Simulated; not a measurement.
# Geometry relaxation, with input and output: Ti6CO (part 2 of 2)

Ti6CO (slab, 8 atoms in the cell); DFT PBE, scalar-relativistic, plane waves, PAW, PAW set soft_1, no spin polarisation; cutoff 420 eV, 6×6×1 k-mesh, Gaussian smearing of 0.1 eV. The structure derives from an entry of the Crystallography Open Database. The input holds or restrains some coordinates.

Geometry of the input (Å; fractional positions):
```
4.6037  0.0000  0.0000
-2.3019  3.9870  0.0000
0.0000  0.0000  21.1468
Ti 0.6667  0.3333  0.1892
Ti 0.3333  0.6667  0.2336
Ti 0.0000  0.0000  0.2780
Ti 0.6667  0.3333  0.3171
Ti 0.3333  0.6667  0.3516
Ti 0.0000  0.0000  0.4018
C  0.8889  0.2222  0.4812
O  0.8889  0.2222  0.5356
```

```
WARN: The output density's exchange-correlation potential varies sharply where the density is thin. Do not read a vacuum level from v_tot or v_xc, or from such a field of the output density. On a cell that repeats whose density bears no net charge and no dipole along the vacuum's axis use v_es (v_loc + v_h of the components); under efield.dipole_correction with no amplitude use v_es + v_field, which holds any external_charges[].barrier, or the levels of the report's work_function block, which leave it out; under a non-zero efield.amplitude the vacuum is tilted and has no level; on a cell that repeats and bears such a dipole with no correction it is tilted too, and efield.dipole_correction with no amplitude gives each side of its ramp a level where efield: is served; in a cell that repeats whose density bears a net charge (total_charge, or a fill off its count) it is curved and has none; of a slab under crystal.periodic whose density bears no net charge use v_es, which has a level on each side, short of where the two are joined; of another it falls or rises all the way out and has none; of a slab beside external_charges read slab_vacuum_level instead, which it has where they leave it neutral. The grid or the basis barely resolves most such structure, and the values can differ between equally converged runs; as a rule a tighter scf.convergence.dr2_threshold does not remove it. Where the density itself ripples (under the LDA too) a higher basis.ecutwfc lessens it. The files hold the spikes' plane waves up to the density's cutoff. Files: v_tot_of_output_density and the like, and their columns of v_z.tsv (output.write_potential); v_xc_of_output_density and the like, and their columns of v_comp_z.tsv (output.write_potential_components). Measured: with its Gaussian average of σ = 0.25 Å subtracted twice, the exchange-correlation potential is over 0.1 eV at 826 of the grid points where the equally averaged density (valence and model cores) is under 1e-3 e/Å³, and 0.974 eV at the most among them, at an averaged density of 7.7e-4 e/Å³. The input density's (outcome.potential() and, of a run that writes arrays, v_tot and v_xc) is over 0.1 eV, so measured, at 836 points of its own thin density, 0.974 eV at the most. See output.write_potential in the manual, Limitations
SCF converged after 3 iterations
Free energy (F): -15810.171150 eV
Harris-Foulkes:  -15810.171150 eV  (|F-HF|=1.56e-8)
Internal energy: -15810.101483 eV  (E = F + TS)
E sigma→0 (E₀):  -15810.136316 eV
Entropy (-TS):   -0.069667 eV (-8.708 meV/atom)
Fermi energy:    1.017537 eV
Dipole field:    D = -0.072951 V/Å  (p = -0.156482 e·Å, saw-weighted, corrected)
Work function:   Φ+ = 4.9961 eV   Φ− = 3.4534 eV
Levels:          The Fermi level and band energies are counted from a zero that moves with the ramp; work functions are not
--- Per-component energies (eV) ---
  E_band       = -1910.613079
  E_kinetic    = 1933.406294
  E_local      = -58323.160158  (includes V_loc(G=0)·N_el)
  E_nonlocal   = 445.783983
  E_hartree    = 28073.399602
  E_xc         = -806.861913
  E_vxc        = -1010.051534  (∫ρ·V_xc dr)
  E_paw        = -6517.901293  (= ΣΔE_a)
  E_vpaw       = -1098.283329  (= ΣTr[D̂ρ^β])
  E_aug_tail   = 0.000315  (compensation charges beyond the density's cutoff)
  E_efield     = 0.005708  (sawtooth field / dipole correction)
  E_vefield    = -5.100699  (∫n·V_field dr)
  E_ewald      = 19385.225980
  E_smearing   = -0.069667  (= −TS)
  E_closure    = 0.000000  (closes the sum)
  Σ components = -15810.171150   (vs F -15810.171150, Δ=0.00e0)
--- Forces (eV/Å), atoms counted from 1 ---
  atom   1  Ti    -0.03866592    -0.00464735     0.06005209
  atom   2  Ti     0.02348009     0.01640240     0.52770091
  atom   3  Ti     0.01484109     0.01800925    -0.74364069
  atom   4  Ti     0.03251152    -0.05345637    -0.17004354
  atom   5  Ti     0.28240042    -0.24805902     0.03509141
  atom   6  Ti    -0.75805660     0.50783620     0.29532839
  atom   7  C      1.05975463    -0.74077209    -0.00850586
  atom   8  O     -0.61628506     0.50470351     0.00394406
  max |Σ_I F_I| component: 7.32e-5 eV/Å
--- Band table (eV; the first three rows and the last of 20) ---
  k-point 0: bands = ["-56.0284", "-55.7720", "-55.4205", "-55.2994", "-55.2655", "-55.1726", "-32.3736", "-32.3191", "-32.3029", "-32.1810", "-32.0977", "-32.0322", "-31.8846", "-31.8256", "-31.8233", "-31.7105", "-31.7034", "-31.5902", "-31.5120", "-31.4455", "-31.4400", "-31.3236", "-31.3176", "-31.2347", "-22.9629", "-8.4236", "-5.8482", "-5.6854", "-5.1289", "-3.8139", "-1.7207", "-0.7748", "-0.7722", "0.0525", "0.1041", "0.2349", "0.3475", "0.5501", "0.5547", "0.7564", "0.8542", "0.8981", "1.0252", "1.0949", "1.5458", "1.8591", "1.8912", "2.2612", "2.5031", "2.7929"]
  k-point 1: bands = ["-56.0278", "-55.7712", "-55.4110", "-55.3022", "-55.2705", "-55.1760", "-32.3770", "-32.3207", "-32.3051", "-32.1869", "-32.1045", "-32.0393", "-31.9068", "-31.8536", "-31.8084", "-31.6663", "-31.6607", "-31.5865", "-31.5233", "-31.4415", "-31.4252", "-31.3583", "-31.3217", "-31.2328", "-22.9619", "-8.4134", "-5.8699", "-5.7135", "-5.0369", "-3.5583", "-1.5796", "-0.7253", "-0.6157", "-0.1753", "-0.0498", "0.1750", "0.2977", "0.5005", "0.6017", "0.7537", "0.9286", "1.0015", "1.2008", "1.2410", "1.5968", "1.8250", "1.9079", "2.2829", "2.5664", "2.7728"]
  k-point 2: bands = ["-56.0267", "-55.7696", "-55.3862", "-55.3129", "-55.2813", "-55.1825", "-32.3836", "-32.3261", "-32.3064", "-32.1997", "-32.1157", "-32.0475", "-31.9327", "-31.8857", "-31.7504", "-31.6451", "-31.6078", "-31.5852", "-31.4886", "-31.4727", "-31.4352", "-31.3851", "-31.3257", "-31.2277", "-22.9600", "-8.3935", "-5.9179", "-5.7542", "-4.8783", "-2.8109", "-1.2351", "-0.8008", "-0.7051", "-0.2524", "-0.1791", "0.1503", "0.3466", "0.4758", "0.6223", "0.7732", "0.9558", "1.1379", "1.3617", "1.4894", "1.5519", "1.7899", "1.8464", "2.3306", "2.5539", "2.7181"]
  k-point 19: bands = ["-56.0261", "-55.7688", "-55.3659", "-55.3268", "-55.2862", "-55.1857", "-32.3852", "-32.3360", "-32.3007", "-32.1824", "-32.1351", "-32.0728", "-31.9270", "-31.8942", "-31.6900", "-31.6575", "-31.6180", "-31.5807", "-31.5347", "-31.4304", "-31.4243", "-31.4002", "-31.3262", "-31.2261", "-22.9590", "-8.3842", "-5.9882", "-5.7200", "-4.8108", "-1.8208", "-1.6683", "-0.9558", "-0.8682", "-0.3532", "0.1061", "0.2204", "0.3776", "0.6406", "0.7353", "0.8340", "0.9135", "1.0488", "1.3367", "1.3942", "1.4345", "1.8327", "2.0525", "2.0860", "2.1655", "2.5585"]
--- Relaxed structure (4 steps of the walk, 4 accepted, 0 SCFs on fresh bases) ---
  F+E_penalty+E_count = -15810.17114977 eV   max|allowed force component| = 8.506e-3 eV/Å
  atoms:
    - { symbol: Ti, position: [0.6666666667000001, 0.33333333330000003, 0.18915372950000003] }
    - { symbol: Ti, position: [0.3333333333, 0.6666666667, 0.23359230260000002] }
    - { symbol: Ti, position: [0.0, 0.0, 0.27803087570000007] }
    - { symbol: Ti, position: [0.6666666667000001, 0.33333333330000003, 0.31707442580000006] }
    - { symbol: Ti, position: [0.3333333333, 0.6666666667, 0.35155318110000006] }
    - { symbol: Ti, position: [0.0, 0.0, 0.40180133040000005] }
    - { symbol: C, position: [0.8888888889, 0.2222222222, 0.4816699449858885] }
    - { symbol: O, position: [0.8888888889, 0.2222222222, 0.5365567784834222] }
```

**Trajectory as extended XYZ (Å, eV, eV/Å), 4 frames, from step=1 to step=4**
```
8
Lattice="4.6037 0.0000 0.0000 -2.3019 3.9870 0.0000 0.0000 0.0000 21.1468" Properties=species:S:1:pos:R:3:forces:R:3 step=1 energy=-15810.16486
Ti    2.3019    1.3290    4.0000   -0.0389  -0.0044   0.0608
Ti    0.0000    2.6580    4.9397    0.0230   0.0167   0.5295
Ti    0.0000    0.0000    5.8795    0.0147   0.0176  -0.7463
Ti    2.3019    1.3290    6.7051    0.0334  -0.0544  -0.1704
Ti    0.0000    2.6580    7.4342    0.2859  -0.2502   0.0329
Ti    0.0000    0.0000    8.4968   -0.7339   0.4868   0.2196
C     3.5807    0.8860   10.1759    1.0491  -0.7308  -1.0485
O     3.5807    0.8860   11.3259   -0.6336   0.5189   1.1220
8
Lattice="4.6037 0.0000 0.0000 -2.3019 3.9870 0.0000 0.0000 0.0000 21.1468" Properties=species:S:1:pos:R:3:forces:R:3 step=2 energy=-15810.17108
Ti    2.3019    1.3290    4.0000   -0.0386  -0.0047   0.0602
Ti    0.0000    2.6580    4.9397    0.0234   0.0165   0.5280
Ti    0.0000    0.0000    5.8795    0.0148   0.0180  -0.7445
Ti    2.3019    1.3290    6.7051    0.0325  -0.0535  -0.1704
Ti    0.0000    2.6580    7.4342    0.2823  -0.2479   0.0334
Ti    0.0000    0.0000    8.4968   -0.7576   0.5077   0.2924
C     3.5807    0.8860   10.1859    1.0600  -0.7413  -0.1160
O     3.5807    0.8860   11.3455   -0.6176   0.5059   0.1155
8
Lattice="4.6037 0.0000 0.0000 -2.3019 3.9870 0.0000 0.0000 0.0000 21.1468" Properties=species:S:1:pos:R:3:forces:R:3 step=3 energy=-15810.17115
Ti    2.3019    1.3290    4.0000   -0.0387  -0.0046   0.0601
Ti    0.0000    2.6580    4.9397    0.0235   0.0164   0.5278
Ti    0.0000    0.0000    5.8795    0.0148   0.0180  -0.7437
Ti    2.3019    1.3290    6.7051    0.0325  -0.0535  -0.1701
Ti    0.0000    2.6580    7.4342    0.2824  -0.2480   0.0349
Ti    0.0000    0.0000    8.4968   -0.7581   0.5079   0.2955
C     3.5807    0.8860   10.1858    1.0595  -0.7406  -0.0082
O     3.5807    0.8860   11.3465   -0.6163   0.5047   0.0035
8
Lattice="4.6037 0.0000 0.0000 -2.3019 3.9870 0.0000 0.0000 0.0000 21.1468" Properties=species:S:1:pos:R:3:forces:R:3 step=4 energy=-15810.17115
Ti    2.3019    1.3290    4.0000   -0.0387  -0.0046   0.0601
Ti    0.0000    2.6580    4.9397    0.0235   0.0164   0.5277
Ti    0.0000    0.0000    5.8795    0.0148   0.0180  -0.7436
Ti    2.3019    1.3290    6.7051    0.0325  -0.0535  -0.1700
Ti    0.0000    2.6580    7.4342    0.2824  -0.2481   0.0351
Ti    0.0000    0.0000    8.4968   -0.7581   0.5078   0.2953
C     3.5807    0.8860   10.1858    1.0598  -0.7408  -0.0085
O     3.5807    0.8860   11.3465   -0.6163   0.5047   0.0039
```

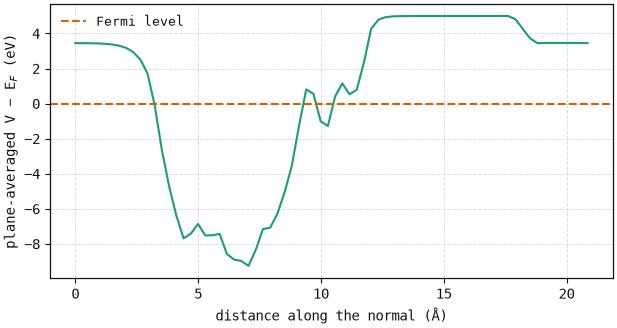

Fig. 1: Plane average of the electrostatic potential energy of an electron across the cell, from the Fermi level. The vacuum level lies 5.00 eV above the Fermi level on the upper side and 3.45 eV on the lower.

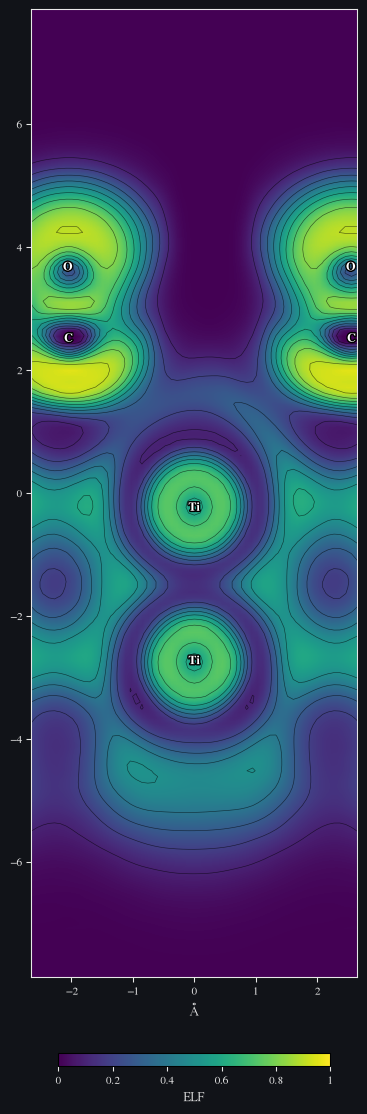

Fig. 2: Electron localisation function on the (11̄0) plane of the calculation cell, a cut from vacuum to vacuum. C–O (1.16 Å): the ELF peaks at about 0.85 between the atoms (inside overlapping PAW spheres, so only a guide) (a multiple bond by its length, whose ELF region spreads away from the axis). Ti–Ti (2.49 Å): the ELF is about 0.15 at the midpoint (no localised pair between them). The strong features right at Ti lie inside the PAW spheres (semicore, d or f shells) and say nothing about bonding. In a PAW calculation such maps are meaningful between the atoms, not at the nuclei.

**Key numbers**

| quantity | value |
| --- | --- |
| outcome | converged under the restraints of the input |
| electrons treated | 82 |
| free energy | −15810.1711 eV |
| work function, top face | 5.00 eV |
| work function, bottom face | 3.45 eV |
| Fermi energy | 1.018 eV |
| gap on the k-point mesh | none (metallic) |
| final volume | 388.15 Å³ |
| work function (upper face) | 5.00 eV |
| largest force (length of the vector) at the end, held atoms and coordinates included | 1.293 eV/Å |
| hardware | 1 thread of AMD EPYC (Zen 5), 32 GiB of memory available, shared host |
| wall time | 47 s |
| peak memory | 0.73 GiB |

**Remarks**

Warnings of the run: the exchange-correlation potential is rough where the density is thin.
